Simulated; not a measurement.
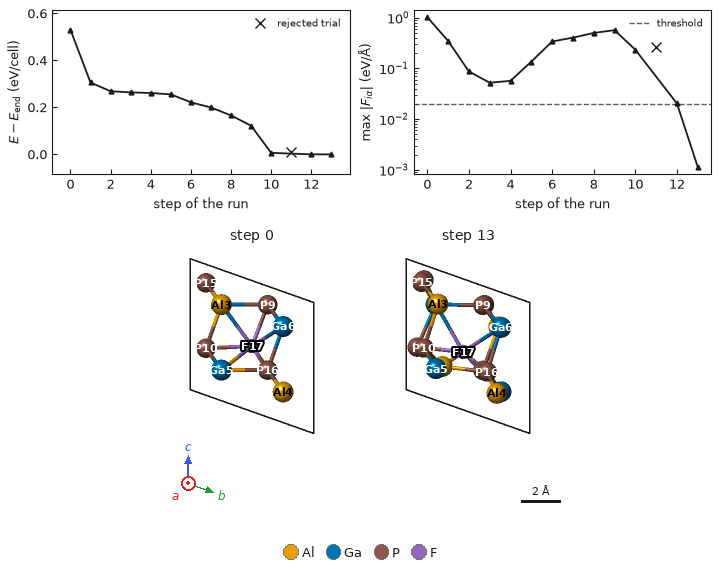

First and last geometry of a relaxation of a defect cell of composition Al4Ga4P8F (cell charge −1), with the history of the run. A ball-and-stick model of the cell of the calculation (origin shifted), seen along the a axis.

Case: F interstitial, charge -1, atoms relaxed. The atoms of the start lie slightly off their symmetric places, so part of the fall in energy undoes that.

The calculation used DFT PBE, scalar-relativistic, plane waves, PAW.

Input file:
```yaml
crystal:
  lattice:
    - [3.8960751494, 3.8960751494, -5.5019999418]
    - [-3.8960751494, 3.8960751494, 5.5019999418]
    - [3.8960751494, -3.8960751494, 5.5019999418]
  atoms:
    - { symbol: Al, position: [0.5, 0.5, 0.5] }
    - { symbol: Al, position: [0.5, 0.0, 0.0] }
    - { symbol: Al, position: [0.0, 0.0, 0.5] }
    - { symbol: Al, position: [0.0, 0.5, 0.0] }
    - { symbol: Ga, position: [0.0, 0.0, 0.0] }
    - { symbol: Ga, position: [0.0, 0.5, 0.5] }
    - { symbol: Ga, position: [0.5, 0.5, 0.0] }
    - { symbol: Ga, position: [0.5, 0.0, 0.5] }
    - { symbol: P, position: [0.75, 0.3755782759, 0.6255782759] }
    - { symbol: P, position: [0.75, 0.8755782759, 0.1255782759] }
    - { symbol: P, position: [0.25, 0.8755782759, 0.6255782759] }
    - { symbol: P, position: [0.25, 0.3755782759, 0.1255782759] }
    - { symbol: P, position: [0.25, 0.3744217241, 0.6244217241] }
    - { symbol: P, position: [0.25, 0.8744217241, 0.1244217241] }
    - { symbol: P, position: [0.75, 0.8744217241, 0.6244217241] }
    - { symbol: P, position: [0.75, 0.3744217241, 0.1244217241] }
    - { symbol: F, position: [0.5200611234, 0.2476010925, 0.2659786772] }
total_charge: -1
basis:
  ecutwfc: 420
  xc_grid: 2
kpoints:
  mp_grid: { grid: [3, 3, 3], shift: [0.0, 0.0, 0.0] }
hamiltonian:
  xc: pbe
scf:
  occupations: { method: gaussian, width: 0.02 }
output:
  forces: true
  stress: false
  eigenvalues: true
  write_density: true
  write_potential: true
  elf: true
  volumetric_format: npy
relax:
  adjacent_minimum: "off"
  f_tol: 0.02
  max_steps: 60
```

Launched with:
```bash
dft run input.yaml --threads 4 --pin off --max-ram 10240MiB --backend cpu --events-out ev --progress --plain --runs-dir out
```

**What do the curves and the structures tell?**

It converged. F17 moves most: 0.46 Å along [−1 −2 −3]. Largest moves by element: F 0.46 Å, Al 0.44 Å, P 0.27 Å, Ga 0.11 Å. The lattice vectors keep their values. Near-neighbour distances that change, for instance: Al2–F17 2.719 → 1.842 Å, Al1–F17 2.791 → 3.180 Å, P9–F17 2.290 → 2.623 Å, Ga6–F17 2.647 → 2.847 Å. Bond angles that change, for instance: P14–Al2–P16 109.8° → 136.8°, P14–Al4–P16 109.8° → 96.3°, P10–Al2–P11 109.8° → 97.6°. After 12 accepted moves (13 points after the start) the energy has fallen by 0.531 eV per cell of the calculation. The largest force component goes from 1 to 0.0011 eV/Å. The line search rejected the trial step at point 11 of the run, counted from 0. Cost: 2.6 min on 4 threads of Oxide Virtual Turin-like Processor (Zen 5), with other jobs on the host, peak memory 1.1 GiB.

```tsv
step	E − E(0), meV/atom	largest force component, eV/Å	note
0	0.00	1.0240	
1	-13.23	0.3487	
2	-15.42	0.0872	
3	-15.71	0.0522	
4	-15.86	0.0570	
5	-16.20	0.1363	
6	-18.19	0.3399	
7	-19.49	0.4044	
8	-21.47	0.5011	
9	-24.05	0.5685	
10	-30.85	0.2341	
11	-30.57	0.2594	rejected
12	-31.22	0.0204	
13	-31.23	0.0011
```

Limits of the set-up: the periodic images lie only 7.8 Å apart, so the values are limited by the cell's size; the cell is charged, on a uniform background, and energies carry no finite-size correction.
